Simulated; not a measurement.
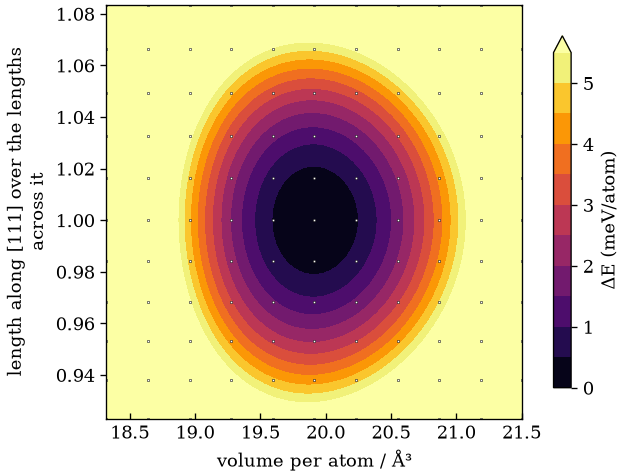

KF (Fm-3m, No. 225; 2 atoms in the cell). 
- The energy is mapped over volume and the cell's shape.
- Coordinates scanned: (1) volume per atom; (2) length along [111] over the lengths across it, relative to the cubic cell.
- Nothing is relaxed (symmetry fixes all fractional coordinates).
- Grid: 11 × 11 points.
- Points are written as (first, second).
- Energies: meV/atom, counted from the lowest grid point.
- Computed with DFT PBE, scalar-relativistic, plane waves, PAW. Settings: cutoff 520 eV, k-mesh 8×8×8, gaussian smearing 0.05 eV, no spin polarisation.

Drawn: filled contours, dots at the grid points, one colour for all values above the top of the scale. Between grid points the surface is interpolated.

Question: Where is the minimum, and how stiff is the well along each coordinate?

Answer: The interpolated minimum is at volume per atom ≈ 19.914 Å³, the second coordinate ≈ 1.000. The curvatures there are about 0.018 eV/(Å³)² and 4.5 eV, with a cross term of about 0 eV/Å³ (per cell of 2 atoms). Round the minimum the two coordinates are nearly uncoupled.

The run behind this (2 atoms in its input) took 2.3 min on one thread of Intel Xeon 6975P-C (Granite Rapids). Command: `dft run input.yaml --threads 1 --pin off --max-ram 2048MiB --backend cpu --events-out ev --progress --plain --runs-dir out`. The host was shared, so the time is rough. The program was a development build.
